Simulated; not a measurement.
**Run report: SrLi2SiO4, band-structure calculation (part 1 of 2)**

- system: SrLi2SiO4 (24 atoms in the cell)
- method: DFT PBEsol, scalar-relativistic, plane waves, PAW, no spin polarisation

The structure derives from a Materials Project entry. Figures and captions count atoms from 1; the log counts them from 0 in places.

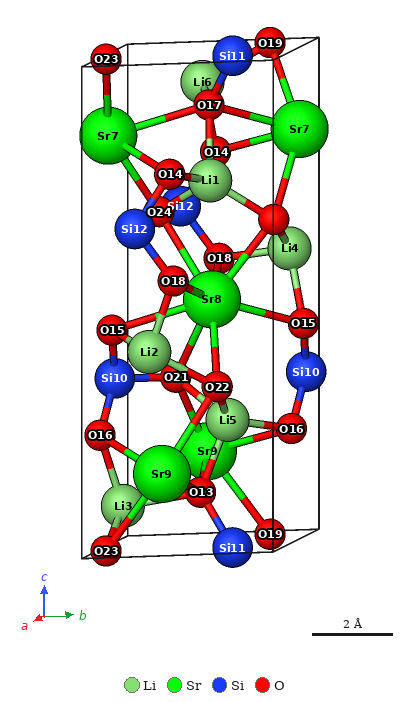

Fig. 1: The structure (ball-and-stick view of the cell of the calculation, seen slightly off an axis; atoms are numbered from 1 in the order of the input). An atom can appear more than once, as a periodic image.

## Results in brief

| quantity | value |
| --- | --- |
| outcome | converged |
| space group (tolerance 0.01 Å) | P3₁21 (152) |
| electrons treated | 132 |
| free energy | −20324.2870 eV |
| Fermi energy | 7.586 eV |
| gap on the k-point mesh | 4.72 eV |
| gap on the band path | 4.72 eV |
| pressure | −0.01 GPa |
| largest force (length of the vector) | 0.001 eV/Å |
| hardware | 8 threads of Intel Xeon (Sapphire Rapids), 64 GiB of memory available, shared host |
| wall time | 38 s (CPU time 4.9 min) |
| peak memory | 3 GiB |

## Input file
```yaml
crystal:
  lattice:
    - [5.0048585125, 0.0, 0.0]
    - [-2.5024292563, 4.3343346142, 0.0]
    - [0.0, 0.0, 12.4021243503]
  atoms:
    - { symbol: Li, position: [0.6643604905, 0.5910751505, 0.7456310634] }
    - { symbol: Li, position: [0.92671466, 0.3356395095, 0.4122977301] }
    - { symbol: Li, position: [0.4089248495, 0.07328534, 0.0789643967] }
    - { symbol: Li, position: [0.3356395095, 0.92671466, 0.5877022699] }
    - { symbol: Li, position: [0.5910751505, 0.6643604905, 0.2543689366] }
    - { symbol: Li, position: [0.07328534, 0.4089248495, 0.9210356033] }
    - { symbol: Sr, position: [0.4197874695, 0.0, 0.8333333333] }
    - { symbol: Sr, position: [0.5802125305, 0.5802125305, 0.5] }
    - { symbol: Sr, position: [0.0, 0.4197874695, 0.1666666667] }
    - { symbol: Si, position: [0.2776873344, 0.0, 0.3333333333] }
    - { symbol: Si, position: [0.7223126656, 0.7223126656, 0.0] }
    - { symbol: Si, position: [0.0, 0.2776873344, 0.6666666667] }
    - { symbol: O, position: [0.5486359026, 0.513085431, 0.1071780449] }
    - { symbol: O, position: [0.9644495284, 0.4513640974, 0.7738447116] }
    - { symbol: O, position: [0.486914569, 0.0355504716, 0.4405113783] }
    - { symbol: O, position: [0.4513640974, 0.9644495284, 0.2261552884] }
    - { symbol: O, position: [0.513085431, 0.5486359026, 0.8928219551] }
    - { symbol: O, position: [0.0355504716, 0.486914569, 0.5594886217] }
    - { symbol: O, position: [0.0702797739, 0.7615567546, 0.9962139596] }
    - { symbol: O, position: [0.6912769807, 0.9297202261, 0.6628806262] }
    - { symbol: O, position: [0.2384432454, 0.3087230193, 0.3295472929] }
    - { symbol: O, position: [0.9297202261, 0.6912769807, 0.3371193738] }
    - { symbol: O, position: [0.7615567546, 0.0702797739, 0.0037860404] }
    - { symbol: O, position: [0.3087230193, 0.2384432454, 0.6704527071] }
basis:
  ecutwfc: 420
kpoints:
  mp_grid: { grid: [6, 6, 2] }
  band_path:
    path:
      - [[0.0, 0.0, 0.0], [0.5, 0.0, 0.0], [0.33333333, 0.33333333, 0.0], [0.0, 0.0, 0.0], [0.0, 0.0, 0.5], [0.5, 0.0, 0.5], [0.33333333, 0.33333333, 0.5], [0.0, 0.0, 0.5]]
      - [[0.5, 0.0, 0.5], [0.5, 0.0, 0.0]]
      - [[0.33333333, 0.33333333, 0.5], [0.33333333, 0.33333333, 0.0]]
    npoints: 10
hamiltonian:
  xc: pbesol
scf:
  occupations: { method: gaussian, width: 0.02 }
  n_extra_bands: 60
output:
  forces: true
  stress: true
  eigenvalues: true
  populations: true
  dos: { projected: true, de: 0.02, nscf_kmesh: { grid: [9, 9, 3] } }
  bader: false
  write_density: true
  write_potential: true
  elf: true
  volumetric_format: npy
```

Command:
```bash
dft run input.yaml --threads 8 --pin off --max-ram 22528MiB --backend cpu --events-out ev --progress --plain --runs-dir out
```

## Output
```
scf.n_extra_bands = 60 over 66 filled bands (N_el = 132.0): the run solves 126 bands
Engine: dft, x86_64-unknown-linux-gnu
Pseudopotentials: kind: paw
Pseudopotential: Li, paw, valence charge 3, recommended cutoff 420 eV (normal), Li.paw
Pseudopotential: Sr, paw, valence charge 10, recommended cutoff 420 eV (normal), Sr.paw
Pseudopotential: Si, paw, valence charge 4, recommended cutoff 420 eV (normal), Si.paw
Pseudopotential: O, paw, valence charge 6, recommended cutoff 420 eV (normal), O.paw
Functional definition: PBEsol
  exchange = pbesol_x
  correlation = pbesol_c
Crystal: 24 atoms, lattice volume = 269.036 Å³
Basis set: ecut = 420 eV, 5303 PW (Γ), exchange–correlation on 72×72×180 points (8 copies of the dense FFT grid, shifted against one another)
Bands: 126, of which v1, the nominal top of the filled ones, is band 66 counted from 1 (65 counted from 0)
Symmetry: 6 space group operations
Space group: P3121 (ITA 152), of the structure as read, at distance tolerance 6.5e-5 Å
k-points: 14 of 72 (time reversal used)
Non-local potential: Li, projectors of the file, l = 0: 3, l = 1: 2, l = 2: 1
Non-local potential: Sr, projectors of the file, l = 0: 3, l = 1: 2, l = 2: 2
Non-local potential: Si, projectors of the file, l = 0: 2, l = 1: 2, l = 2: 2
Non-local potential: O, projectors of the file, l = 0: 2, l = 1: 2, l = 2: 1
PAW form: soft (Blöchl's): semilocal exchange-correlation on the pseudo side does not see the compensation charge
PAW frozen core: Sr, regenerated for the run's functional, and the local potential with it (the file was generated under x = pbe(κ = 0.804, μ = 0.2195149727645171), c = pbe(β = 0.06672455060314922))
PAW frozen core: Si, regenerated for the run's functional, and the local potential with it (the file was generated under x = pbe(κ = 0.804, μ = 0.2195149727645171), c = pbe(β = 0.06672455060314922))
PAW frozen core: O, regenerated for the run's functional, and the local potential with it (the file was generated under x = pbe(κ = 0.804, μ = 0.2195149727645171), c = pbe(β = 0.06672455060314922))
PAW one-centre angular grid: Li, 110 points (default); XC on 64 Gauss nodes
PAW one-centre angular grid: Sr, 110 points (default); XC on 64 Gauss nodes
PAW one-centre angular grid: Si, 110 points (default); XC on 64 Gauss nodes
PAW one-centre angular grid: O, 110 points (default); XC on 64 Gauss nodes
Initial density: superposition of atomic densities (neutral atoms: chi_scale 0, normalization atom), corrected by the library's trained network
Initial wavefunctions: pseudopotential atomic-orbital guess
Functional: x = pbesol(κ = 0.804, μ = 0.12345679012345678), c = pbesol(β = 0.046)
SCF iter   1: F=—  HF=-20324.383923 eV  |F-HF|=—  |Δ(HF+E_count)|=         —  Δρ=1.27e-2  dr2=3.47e-1  ethr=1.77e-3  ⟨swp⟩=6.8  Hψ=9470  notcnv=0  defer=384
preconditioner: auto → Resta (q_TF=auto, 2.423 Å⁻¹)  ε∞=2.6  [insulator: Δε(μ)=4.559 eV  Ē_g=18.930 eV  σ=0.020 eV  W_gap=1.00  n_scr=50 (ndim 8)  ℏωp=24.2 eV  f_vac=0.023  D(μ)=0.00/eV (n_scr^D=0)  ε∞_Penn≈2.6]
SCF iter   2: F=—  HF=-20324.288736 eV  |F-HF|=—  |Δ(HF+E_count)|=   9.52e-2  Δρ=2.62e-3  dr2=8.95e-3  ethr=2.63e-4  ⟨swp⟩=2.0  Hψ=2558  notcnv=0  defer=751
SCF iter   3: F=—  HF=-20324.286993 eV  |F-HF|=—  |Δ(HF+E_count)|=   1.74e-3  Δρ=9.08e-4  dr2=1.79e-3  ethr=6.78e-6  ⟨swp⟩=2.1  Hψ=1795  notcnv=0  defer=751
SCF iter   4: F=—  HF=-20324.287077 eV  |F-HF|=—  |Δ(HF+E_count)|=   8.46e-5  Δρ=2.58e-4  dr2=1.05e-4  ethr=1.35e-6  ⟨swp⟩=2.0  Hψ=1979  notcnv=0  defer=751
SCF iter   5: F=—  HF=-20324.287089 eV  |F-HF|=—  |Δ(HF+E_count)|=   1.14e-5  Δρ=1.16e-4  dr2=2.70e-5  ethr=7.99e-8  ⟨swp⟩=2.1  Hψ=1797  notcnv=0  defer=751
SCF iter   6: F=—  HF=-20324.286995 eV  |F-HF|=—  |Δ(HF+E_count)|=   9.35e-5  Δρ=2.33e-5  dr2=1.24e-6  ethr=2.05e-8  ⟨swp⟩=2.0  Hψ=1587  notcnv=0  defer=751
SCF iter   7: F=-20324.286996 eV  HF=-20324.286996 eV  |F-HF|=9.63e-8  |Δ(HF+E_count)|=   9.32e-7  Δρ=4.80e-6  dr2=6.39e-8  ethr=7.58e-11  ⟨swp⟩=17.8  Hψ=16259  notcnv=0
SCF 1 converged in 7 iterations: F = -20324.286996 eV  dr2 = 6.39e-8
  greatest PAW one-centre occupation: 1.000 electrons in one spin orbital (limit 2), on the Li atom at site 5 (counted from 0), in its partial waves of l = 0
NSCF: frozen V_eff on 93 k-points
NSCF: frozen V_eff on 31 k-points
SCF converged after 7 iterations
Free energy (F): -20324.286996 eV
Harris-Foulkes:  -20324.286996 eV  (|F-HF|=9.63e-8)
Internal energy: -20324.286996 eV  (E = F + TS)
E sigma→0 (E₀):  -20324.286996 eV
Fermi energy:    7.586370 eV
--- Per-component energies (eV) ---
  E_band       = -780.803686
  E_kinetic    = 3138.800489
  E_local      = -6820.839235  (includes V_loc(G=0)·N_el)
  E_nonlocal   = 1065.612542
  E_hartree    = 2164.279071
  E_xc         = -1637.270525
  E_vxc        = -1856.473584  (∫ρ·V_xc dr)
  E_paw        = -11380.911749  (= ΣΔE_a)
  E_vpaw       = -636.496384  (= ΣTr[D̂ρ^β])
  E_aug_tail   = 0.030060  (compensation charges beyond the density's cutoff)
  E_ewald      = -6854.908829
  E_core_change = 0.921179  (= ΣΔE_core)
  E_smearing   = -0.000000  (= −TS)
  E_closure    = 0.000000  (closes the sum)
  Σ components = -20324.286996   (vs F -20324.286996, Δ=0.00e0)
--- Forces (eV/Å), atoms counted from 1 ---
  atom   1  Li     0.00007692     0.00066411    -0.00013323
  atom   2  Li     0.00053668    -0.00039867    -0.00013323
  atom   3  Li    -0.00061360    -0.00026544    -0.00013323
  atom   4  Li    -0.00061360     0.00026544     0.00013323
  atom   5  Li     0.00053668     0.00039867     0.00013323
  atom   6  Li     0.00007692    -0.00066411     0.00013323
  atom   7  Sr     0.00045884     0.00000000     0.00000000
  atom   8  Sr    -0.00022942    -0.00039737    -0.00000000
  atom   9  Sr    -0.00022942     0.00039737     0.00000000
  atom  10  Si    -0.00030028    -0.00000000     0.00000000
  atom  11  Si     0.00015014     0.00026005    -0.00000000
  atom  12  Si     0.00015014    -0.00026005    -0.00000000
  atom  13  O     -0.00012405    -0.00027411     0.00037285
  atom  14  O     -0.00017536     0.00024448     0.00037285
  atom  15  O      0.00029941     0.00002963     0.00037285
  atom  16  O      0.00029941    -0.00002963    -0.00037285
  atom  17  O     -0.00017536    -0.00024448    -0.00037285
  atom  18  O     -0.00012405     0.00027411    -0.00037285
  atom  19  O      0.00007753     0.00030692     0.00077106
  atom  20  O      0.00022703    -0.00022060     0.00077106
  atom  21  O     -0.00030456    -0.00008632     0.00077106
  atom  22  O     -0.00030456     0.00008632    -0.00077106
  atom  23  O      0.00022703     0.00022060    -0.00077106
  atom  24  O      0.00007753    -0.00030692    -0.00077106
  max |Σ_I F_I| component: 1.47e-16 eV/Å
--- Stress (GPa, compression-positive) ---
       -0.008897       0.000000      -0.000000
        0.000000      -0.008897       0.000000
       -0.000000      -0.000000      -0.004834
  P = ⅓ Tr σ = -0.0075 GPa (-0.075 kbar)
--- Band table (eV; the first three rows and the last of 14) ---
  k-point 0: bands = ["-36.3786", "-36.3764", "-36.3764", "-36.3722", "-36.3722", "-36.3702", "-26.4840", "-26.4804", "-26.4804", "-12.3847", "-12.3847", "-12.3186", "-10.9663", "-10.9663", "-10.8943", "-10.8943", "-10.8299", "-10.8268", "-10.7313", "-10.7313", "-10.6548", "-8.7055", "-8.6652", "-8.6652", "-8.6447", "-8.5704", "-8.4425", "-8.4425", "-8.2906", "-8.2906", "0.1484", "0.3655", "0.3655", "1.3722", "1.3722", "1.3735", "1.5986", "1.7649", "1.7649", "2.1399", "2.2129", "2.2129", "3.1015", "3.1015", "3.4338", "3.4414", "3.4414", "3.7308", "3.7308", "3.7849", "4.1954", "4.1954", "4.2353", "4.4450", "4.4450", "4.5698", "4.6464", "4.6814", "4.7835", "4.7835", "4.8323", "4.8441", "4.8441", "4.8789", "4.9945", "4.9945", "9.9465", "10.7262", "10.7262", "12.1916", "12.1916", "12.2062", "13.4198", "13.4198", "13.4812", "13.5345", "13.7455", "13.7455", "14.1255", "14.4858", "14.4858", "14.6119", "15.2152", "15.2152", "15.2661", "15.9713", "15.9713", "16.3626", "16.3626", "16.6960", "16.7603", "16.8640", "16.8640", "17.2563", "17.2563", "17.3505", "17.6069", "17.6802", "17.6802", "18.2132", "18.2132", "18.6609", "18.9649", "18.9649", "19.2528", "19.5997", "19.5997", "19.9378", "20.1746", "20.2562", "20.2562", "20.4957", "20.5706", "20.5706", "20.7475", "20.9237", "20.9237", "21.2477", "21.5649", "21.5649", "22.2570", "22.2570", "22.8077", "22.8077", "22.9935", "23.1349"]
```
